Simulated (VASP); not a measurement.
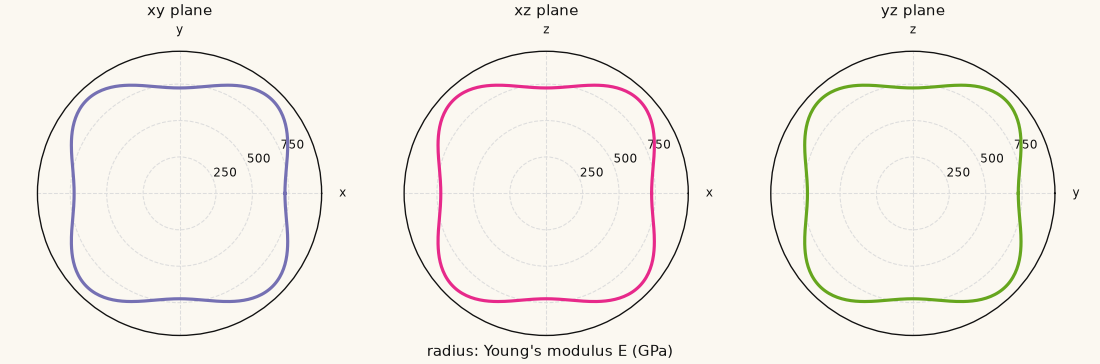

The picture above shows the Young's modulus as a function of direction in the xy, xz and yz planes.

Calculation (VASP 6.6.1): plane-wave DFT, no spin polarisation; elastic constants in Voigt order on the axes of the given cell. Level: PBEsol.

For which of these solids was it computed?
A. CdS, P6_3mc (No. 186), 24.9 Å³/atom
B. SrO, Fm-3m (No. 225), 16.9 Å³/atom
C. BN, F-43m (No. 216), 5.9 Å³/atom

Answer. C, BN: E along x, y, z: 723, 723, 723 GPa. The others give: SrO, E along x, y, z: 166, 166, 166 GPa; CdS, E along x, y, z: 49.4, 49.4, 66 GPa.

Timing: 3 timed runs behind this (PBEsol elastic-constant; inputs of 2 to 4 atoms) took 4.6 min to 2 h of wall time each, on 1 to 2 MPI ranks of various AMD EPYC and Intel Xeon processors. The hosts were shared, so the times are rough.
